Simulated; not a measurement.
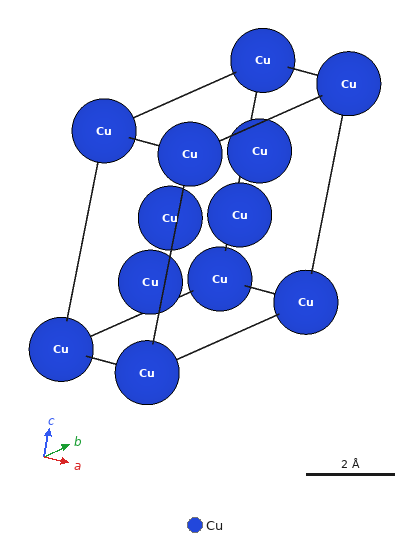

**Figure 1.** The structure (spheres-only view of the reduced cell, seen at an oblique angle). An atom can appear more than once, as a periodic image.

# Cu: single-point calculation

The run: single-point calculation of Cu (5 atoms in the cell). Method and program: DFT, PBE, plane waves, PAW, no spin polarisation.

The structure derives from a Materials Project entry.

The program's output
```
scf.n_extra_bands = 8 over 48 filled bands (N_el = 95.0): the run solves 56 bands
Engine: dft, x86_64-unknown-linux-gnu
Pseudopotentials: kind: paw
Pseudopotential: Cu, paw, valence charge 19, recommended cutoff 420 eV (normal), Cu.paw
Functional definition: PBE
  parameter kappa = 0.804
  parameter beta = 0.06672455060314922
  exchange = pbe_x(kappa = kappa, mu = beta*pi^2/3)
  correlation = pbe_c(beta = beta)
Crystal: 5 atoms, lattice volume = 59.715 Å³
Basis set: ecut = 420 eV, 1199 PW (Γ), exchange–correlation on 80×80×36 points (8 copies of the dense FFT grid, shifted against one another)
Bands: 56, of which v1, the nominal top of the filled ones, is band 48 counted from 1 (47 counted from 0)
Symmetry: 10 space group operations
Space group: P-1 (ITA 2), of the structure as read, at distance tolerance 3.9e-5 Å
k-points: 344 of 684
Non-local potential: Cu, projectors of the file, l = 0: 3, l = 1: 2, l = 2: 3, l = 3: 1
PAW form: soft (Blöchl's): semilocal exchange-correlation on the pseudo side does not see the compensation charge
PAW one-centre angular grid: Cu, 590 points (default); XC on 64 Gauss nodes
Initial density: superposition of atomic densities (neutral atoms: chi_scale 0, normalization atom), corrected by the library's trained network
Initial wavefunctions: pseudopotential atomic-orbital guess
Functional: x = pbe(κ = 0.804, μ = 0.2195149727645171), c = pbe(β = 0.06672455060314922)
SCF iter   1: F=—  HF=-33125.876262 eV  |F-HF|=—  |Δ(HF+E_count)|=         —  Δρ=7.67e-4  dr2=9.63e-5  ethr=1.77e-3  ⟨swp⟩=5.1  Hψ=58824  notcnv=0  defer=326
preconditioner: auto → Kerker (q_TF=auto, 2.948 Å⁻¹)  [metal: Δε(μ)=0.005 eV  Ē_g=9.547 eV  σ=0.100 eV  W_gap=0.03  n_scr=20 (ndim 8)  ℏωp=35.6 eV  f_vac=0.000  D(μ)=1.32/eV (n_scr^D=6)]
SCF iter   2: F=—  HF=-33125.876812 eV  |F-HF|=—  |Δ(HF+E_count)|=   5.51e-4  Δρ=4.78e-4  dr2=5.11e-5  ethr=1.01e-7  ⟨swp⟩=3.0  Hψ=49312  notcnv=0  defer=335
SCF iter   3: F=—  HF=-33125.876892 eV  |F-HF|=—  |Δ(HF+E_count)|=   7.97e-5  Δρ=1.75e-4  dr2=7.09e-6  ethr=5.38e-8  ⟨swp⟩=2.0  Hψ=27778  notcnv=0  defer=335
SCF iter   4: F=—  HF=-33125.876893 eV  |F-HF|=—  |Δ(HF+E_count)|=   6.97e-7  Δρ=5.06e-5  dr2=1.18e-6  ethr=7.46e-9  ⟨swp⟩=2.2  Hψ=29674  notcnv=0  defer=335
SCF iter   5: F=—  HF=-33125.876893 eV  |F-HF|=—  |Δ(HF+E_count)|=   1.45e-7  Δρ=1.69e-5  dr2=1.22e-7  ethr=1.24e-9  ⟨swp⟩=2.0  Hψ=20737  notcnv=0  defer=335
SCF iter   6: F=-33125.876893 eV  HF=-33125.876893 eV  |F-HF|=1.51e-9  |Δ(HF+E_count)|=   4.03e-8  Δρ=3.88e-6  dr2=5.52e-9  ethr=1.05e-10  ⟨swp⟩=6.8  Hψ=68697  notcnv=0
SCF 1 converged in 6 iterations: F = -33125.876893 eV  dr2 = 5.52e-9
  greatest PAW one-centre occupation: 1.000 electrons in one spin orbital (limit 2), on the Cu atom at site 4 (counted from 0), in its partial waves of l = 0
```

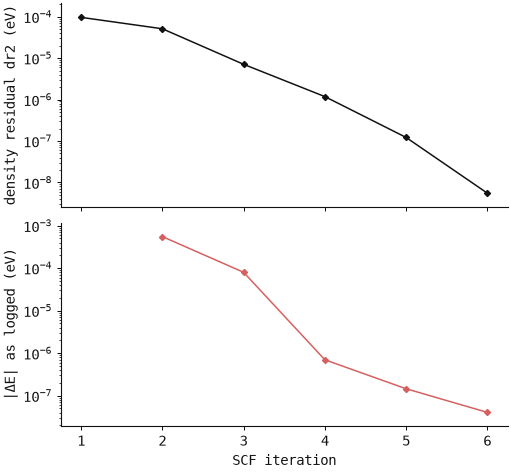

**Figure 2.** Convergence of the self-consistent field: density residual dr2 and size of the energy change against the SCF iteration. The residual falls at every step.

```
SCF converged after 6 iterations
Free energy (F): -33125.876893 eV
Harris-Foulkes:  -33125.876893 eV  (|F-HF|=1.51e-9)
Internal energy: -33125.870264 eV  (E = F + TS)
E sigma→0 (E₀):  -33125.873579 eV
Entropy (-TS):   -0.006629 eV (-1.326 meV/atom)
Fermi energy:    16.571748 eV
--- Per-component energies (eV) ---
  E_band       = -1816.638069
  E_kinetic    = 1499.038347
  E_local      = -20354.191725  (includes V_loc(G=0)·N_el)
  E_nonlocal   = 1949.305881
  E_hartree    = 8963.157312
  E_xc         = -447.475886
  E_vxc        = -577.436663  (∫ρ·V_xc dr)
  E_paw        = -8314.635124  (= ΣΔE_a)
  E_vpaw       = -2259.675166  (= ΣTr[D̂ρ^β])
  E_aug_tail   = 0.001417  (compensation charges beyond the density's cutoff)
  E_ewald      = -16421.070484
  E_smearing   = -0.006629  (= −TS)
  E_closure    = -0.000000  (closes the sum)
  Σ components = -33125.876893   (vs F -33125.876893, Δ=0.00e0)
--- Forces (eV/Å), atoms counted from 1 ---
  atom   1  Cu     0.00000000     0.00000000     0.00000000
  atom   2  Cu     0.00000000     0.00000000     0.00000000
  atom   3  Cu     0.00000000     0.00000000     0.00000000
  atom   4  Cu    -0.00000000     0.00000000     0.00000000
  atom   5  Cu    -0.00000000    -0.00000000     0.00000000
  max |Σ_I F_I| component: 1.67e-26 eV/Å
--- Stress (GPa, compression-positive) ---
        0.158595       0.023639      -0.003361
        0.023639       0.215543      -0.000539
       -0.003361      -0.000539       0.001932
  P = ⅓ Tr σ = 0.1254 GPa (1.254 kbar)
--- Band table (eV; the first three rows and the last of 344) ---
  k-point 0: bands = ["-96.0212", "-96.0088", "-96.0088", "-96.0066", "-96.0066", "-53.4230", "-53.4230", "-53.4122", "-53.4122", "-53.3764", "-53.3764", "-53.3614", "-53.3614", "-53.3602", "-53.3602", "-53.3584", "-53.3584", "-53.3378", "-53.3356", "-53.3337", "7.2036", "11.4045", "11.4045", "12.1512", "12.1512", "12.8388", "12.8388", "13.0795", "13.0795", "13.5179", "13.5179", "13.5478", "13.5543", "13.5543", "13.5641", "13.5669", "13.9270", "13.9270", "14.0759", "14.0759", "14.3717", "14.3852", "14.8121", "14.8121", "14.9087", "14.9087", "15.4128", "15.4128", "17.9515", "17.9515", "21.0764", "21.0764", "25.9546", "25.9546", "29.6190", "29.6190"]
  k-point 1: bands = ["-96.0207", "-96.0091", "-96.0083", "-96.0073", "-96.0059", "-53.4224", "-53.4212", "-53.4180", "-53.4069", "-53.3813", "-53.3716", "-53.3648", "-53.3646", "-53.3617", "-53.3590", "-53.3566", "-53.3563", "-53.3398", "-53.3366", "-53.3354", "7.3369", "11.2329", "11.6326", "11.9889", "12.3040", "12.7414", "12.9059", "13.0164", "13.1913", "13.4393", "13.4883", "13.5107", "13.5179", "13.5841", "13.5958", "13.5963", "13.8775", "13.9686", "14.0557", "14.2538", "14.3357", "14.3995", "14.7411", "14.7648", "14.8693", "14.8813", "15.2509", "15.8248", "16.9963", "18.8636", "20.7613", "21.9703", "24.3146", "27.8116", "28.8852", "30.5734"]
  k-point 2: bands = ["-96.0193", "-96.0092", "-96.0079", "-96.0077", "-96.0054", "-53.4225", "-53.4194", "-53.4179", "-53.4047", "-53.3861", "-53.3692", "-53.3673", "-53.3670", "-53.3653", "-53.3578", "-53.3568", "-53.3541", "-53.3468", "-53.3397", "-53.3392", "7.7321", "11.1785", "11.8023", "11.8487", "12.4288", "12.7154", "12.7604", "13.1686", "13.1950", "13.3760", "13.3980", "13.4138", "13.4291", "13.6057", "13.6897", "13.6898", "13.8977", "13.9136", "14.2236", "14.2347", "14.4411", "14.4413", "14.5218", "14.7871", "14.8023", "14.9116", "15.2378", "16.2622", "16.4072", "18.9789", "21.7519", "22.9172", "23.1605", "28.3753", "29.3626", "29.9710"]
  k-point 343: bands = ["-96.0085", "-96.0071", "-96.0059", "-96.0050", "-96.0038", "-53.4333", "-53.4245", "-53.4236", "-53.4214", "-53.4200", "-53.3882", "-53.3780", "-53.3766", "-53.3744", "-53.3731", "-53.3656", "-53.3653", "-53.3618", "-53.3556", "-53.3501", "11.5958", "11.7300", "12.0294", "12.1833", "12.3073", "12.4937", "12.7064", "12.8640", "13.0662", "13.2929", "13.3894", "13.3940", "13.4081", "13.4345", "13.8344", "13.9803", "14.1303", "14.2704", "14.7124", "14.8481", "14.9057", "14.9132", "14.9142", "15.0204", "15.0917", "15.8818", "16.9086", "18.0966", "18.1790", "19.8241", "21.4911", "21.9716", "22.6219", "23.5850", "23.5919", "27.0185"]
```

The run was set up as follows.

The input
```yaml
crystal:
  lattice:
    - [5.7317553451, 1.7264e-06, 0.0081001538]
    - [1.7264e-06, 5.7317605479, -0.0024433077]
    - [-1.7169579414, -0.5739514289, 1.8154439717]
  atoms:
    - { symbol: Cu, position: [0.0, 0.0, 0.0] }
    - { symbol: Cu, position: [0.2, 0.4, 0.0] }
    - { symbol: Cu, position: [0.4, 0.8, 0.0] }
    - { symbol: Cu, position: [0.6, 0.2, 0.0] }
    - { symbol: Cu, position: [0.8, 0.6, 0.0] }
basis:
  ecutwfc: 420
kpoints:
  mp_grid: { grid: [6, 6, 19] }
hamiltonian:
  xc: pbe
scf:
  occupations: { method: gaussian, width: 0.1 }
  n_extra_bands: 8
output:
  forces: true
  eigenvalues: true
  stress: true
```

Command:
```bash
dft run input.yaml --threads 8 --pin off --max-ram 20480MiB --backend cpu --events-out ev --progress --plain --runs-dir out
```

Key numbers

```tsv
quantity	value
outcome	converged
space group (tolerance 0.01 Å)	C2/m (12)
electrons treated	95
free energy	−33125.8769 eV
Fermi energy	16.572 eV
gap on the k-point mesh	none (metallic)
pressure	0.13 GPa
largest force (length of the vector)	under 0.001 eV/Å
hardware	8 threads of AMD EPYC (Zen 3), 192 GiB of memory available, shared host
wall time	13 s (CPU time 89 s)
peak memory	1.1 GiB
```

Settings noted for this run: scf.n_extra_bands set to 8.
